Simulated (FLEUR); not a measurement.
## Energy of La along an even scaling of the cell

System: La (P6₃/mmc, 2 atoms in the cell).
Method: Kohn-Sham DFT of a periodic cell, PBE, all-electron, no spin polarisation (FLEUR MaX-R8.1 (later development tree)).

The 7 runs differ only in the geometry, by an even scaling of the cell at fixed fractional positions. The structure derives from an entry of the Crystallography Open Database.

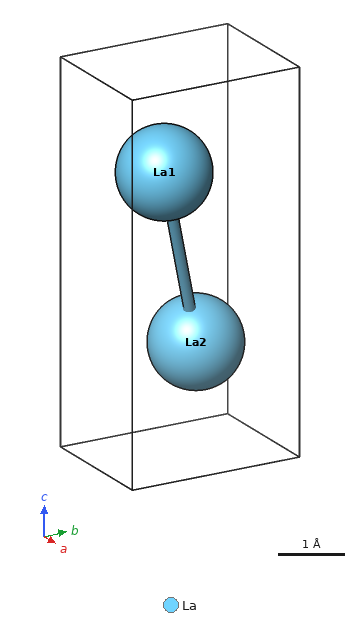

Figure 1. The structure of run 4 (ball-and-stick view of the cell of the calculation, seen slightly off an axis; atoms are numbered from 1 in the order of the input). An atom can appear more than once, as a periodic image.

## Input of run 4
```
<?xml version="1.0" encoding="UTF-8" standalone="no"?>
<fleurInput fleurInputVersion="0.39">
   <comment>
      La                                                                                                  
   </comment>
   <calculationSetup>
      <cutoffs Kmax="4.1" Gmax="12.7" GmaxXC="12.7" numbands="0"/>
      <scfLoop itmax="60" minDistance="0.00001" maxIterBroyd="15" imix="Anderson" alpha="0.05" precondParam="0.0" spinf="2.0" sdNocoIR="T"/>
      <coreElectrons ctail="T" frcor="F" kcrel="0" coretail_lmax="0"/>
      <xcFunctional name="pbe" relativisticCorrections="F"/>
      <magnetism jspins="1"/>
      <soc l_soc="F" theta="0.0" phi="0.0" spav="F"/>
      <expertModes spex="0" secvar="F"/>
      <geometryOptimization l_f="T" forcealpha="1.0" forcemix="BFGS" epsdisp="0.0005" epsforce="0.0002"/>
      <ldaU l_linMix="F" mixParam="0.05" spinf="1.0"/>
   </calculationSetup>
   <cell>
      <bzIntegration valenceElectrons="22.0" mode="hist" fermiSmearingEnergy="0.00183747">
         <kPointListSelection listName="default-1"/>
         <!-- k-points included here -->
         <xi:include xmlns:xi="http://www.w3.org/2001/XInclude" href="kpts.xml"> </xi:include>
      </bzIntegration>
      <!-- symmetry operations included here -->
      <xi:include xmlns:xi="http://www.w3.org/2001/XInclude" href="sym.xml"> </xi:include>
      <bulkLattice scale="1.0">
         <bravaisMatrix>
            <row-1>    7.0864729672499998     0.0000000000000000     0.0000000000000000</row-1>
            <row-2>   -3.5432364836249999     6.1370656128859791     0.0000000000000000</row-2>
            <row-3>    0.0000000000000000     0.0000000000000000    11.4706375763219999</row-3>
         </bravaisMatrix>
      </bulkLattice>
   </cell>
   <atomSpecies>
      <species name="Lanthanum (La)" element="La" atomicNumber="57">
         <mtSphere radius="2.66" gridPoints="879" logIncrement="0.015"/>
         <atomicCutoffs lmax="10" lnonsphr="10"/>
         <electronConfig flipSpins="F">
            <coreConfig>(1s1/2) (2s1/2) (2p1/2) (2p3/2) (3s1/2) (3p1/2) (3p3/2) (4s1/2) (3d3/2) (3d5/2) (4p1/2) (4p3/2) (4d3/2) (4d5/2)</coreConfig>
            <valenceConfig>(5s1/2) (5p1/2) (5p3/2) (6s1/2) (5d3/2) (5d5/2)</valenceConfig>
            <stateOccupation state="(5d3/2)" spinUp="0.200000" spinDown="0.200000"/>
            <stateOccupation state="(5d5/2)" spinUp="0.300000" spinDown="0.300000"/>
         </electronConfig>
         <energyParameters s="6" p="5" d="5" f="4"/>
         <lo type="SCLO" l="0" n="5" eDeriv="0"/>
         <lo type="HELO" l="1" n="6" eDeriv="0"/>
         <lo type="HELO" l="1" n="6" eDeriv="1"/>
         <lo type="SCLO" l="2" n="5" eDeriv="2"/>
         <lo type="SCLO" l="3" n="4" eDeriv="2"/>
      </species>
   </atomSpecies>
   <atomGroups>
      <atomGroup species="Lanthanum (La)">
         <relPos label="                   1">-1.000/3.000 1.000/3.000 -1.000/4.000</relPos>
         <relPos label="                   2">1.000/3.000 -1.000/3.000 1.000/4.000</relPos>
         <force calculate="T" relaxXYZ="TTT"/>
      </atomGroup>
   </atomGroups>
   <output dos="F" band="F" slice="F">
      <checks vchk="F" cdinf="F"/>
      <bandDOS minEnergy="-.5*Htr" maxEnergy="0.5*Htr" sigma="0.015" storeEVData="T"/>
      <vacuumDOS vacdos="F" integ="F" star="F" nstars="0" locx1="0.0" locy1="0.0" locx2="0.0" locy2="0.0" nstm="0" tworkf="0.0"/>
      <unfoldingBand unfoldBand="F" supercellX="1" supercellY="1" supercellZ="1"/>
      <plotting iplot="0" polar="F">
         <plot TwoD="T" vec1="  1.0  0.0  0.0" vec2="  0.0  1.0  0.0" vec3="  0.0  0.0  1.0" zero="  0.0  0.0  0.0" file="plot"/>
      </plotting>
      <chargeDensitySlicing numkpt="0" minEigenval="0.0" maxEigenval="0.0" nnne="0" pallst="F"/>
      <specialOutput eonly="F"/>
      <moessbauerParams electricFieldGradient="T" isomerShift="T" coreHyperfine="T" valenceHyperfine="T"/>
      <magneticCircularDichroism mcd="F" energyLo="-10.0" energyUp="0.0"/>
   </output>
  <!-- We include the file relax.xml here to enable relaxations (see documentation) -->
  <xi:include xmlns:xi="http://www.w3.org/2001/XInclude" href="relax.xml"> <xi:fallback/> </xi:include>
</fleurInput>
```

Command:
```bash
inpgen -f crystal.txt -profile fastHighL; fleur_MPI
```

Run 5 has the same physical settings and fractional positions; its lattice vectors (Å) are:
```
   3.774835    0.000000    0.000000
  -1.887418    3.269103    0.000000
   0.000000    0.000000    6.110200
```

## Results, with one run withheld

```tsv
run	volume per atom (Å³)	free energy per atom, from the lowest run given (meV)
1	34.744	23.12
2	35.483	13.34
3	36.222	6.21
4	36.962	1.68
5	37.701	?
6	38.440	0.00
7	39.179	2.59
```

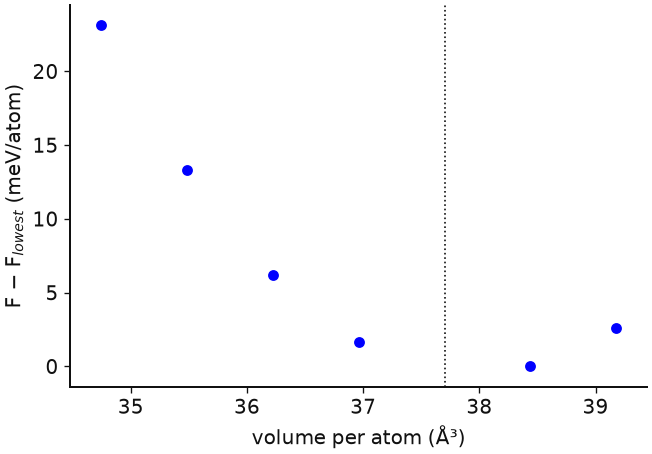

Figure 2. Free energy per atom of the runs given; the dotted line marks run 5.

Fit the runs given and predict run 5.

A cubic polynomial in V^(−2/3) (the Birch–Murnaghan form), fitted to the 6 runs given, misses them by at most 0.01 meV per atom. With x = V^(−2/3) − 0.09041 Å⁻², it reads F = 2.5387 + 3185.6 x + 8.1124e+05 x² − 1.3162e+07 x³ (meV per atom). At run 5 it gives −0.35 meV per atom, and the run itself gives −0.35. The fit has its minimum at 37.962 Å³ per atom, where V d²F/dV² gives 26 GPa. Cell shape and fractional positions are held, so this is the stiffness under even scaling; the relaxed bulk modulus wasn't computed.

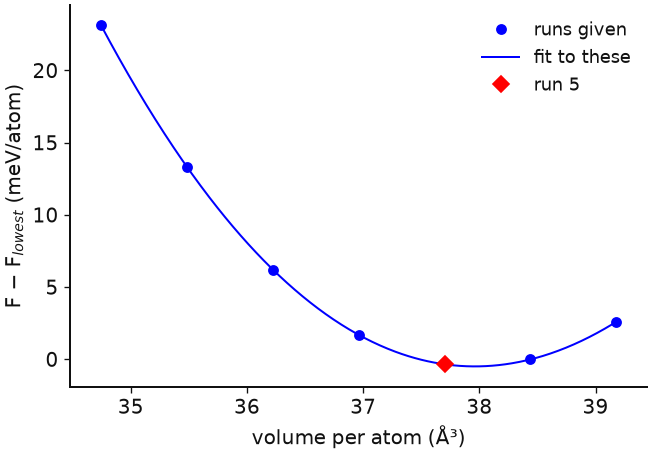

Figure 3. The fit and the withheld run.

## Output (run 5)
```
Welcome to FLEUR        (www.flapw.de)
      MaX-Release 8.1          (www.max-centre.eu)

 ========== k-point set info ==========
 Selected k-point list: default-1
 k-point list type: mesh
 8 x 8 x 5
 Number of k points: 30

 ------------Calculation Setup---------------------------
 Number of MPI-tasks      :            1
 Number of PE/node        :            1
 Number of OMP-threads    :            1
 Most efficient MPI parallelization for:
           1           2           3           5           6          10          15          30
 Additional eigenvalue parallelization possible
 Number of basis functions:          674
 Approximate size of matrices (H+S) per k-point:         0.007 GB
 --------------------------------------------------------

 Iteration:     1   Distance:       3.59489563 me/bohr^3

 Iteration:     2   Distance:       3.40188397 me/bohr^3

 Iteration:     3   Distance:       0.74985129 me/bohr^3

 Iteration:     4   Distance:       0.32319308 me/bohr^3

 Iteration:     5   Distance:       0.25763220 me/bohr^3

 Iteration:     6   Distance:       0.02640765 me/bohr^3

 Iteration:     7   Distance:       0.02568515 me/bohr^3

 Iteration:     8   Distance:       0.00384958 me/bohr^3

 Iteration:     9   Distance:       0.00060368 me/bohr^3

 Iteration:    10   Distance:       0.00042659 me/bohr^3

 Iteration:    11   Distance:       0.00006499 me/bohr^3

 Iteration:    12   Distance:       0.00001774 me/bohr^3

 Iteration:    13   Distance:       0.00000452 me/bohr^3

 ********************************************************************
 Run finished successfully
 Stop message:
   all done
 ********************************************************************
```

Wall times with 2 atoms in the input: PBE equation of state (6 runs), 45 to 58 s each; PBE single point, 71 s. They ran on one thread of Arm Neoverse V1. The times give a sense of scale, and aren't a controlled comparison. The hosts were shared, so the times are rough.
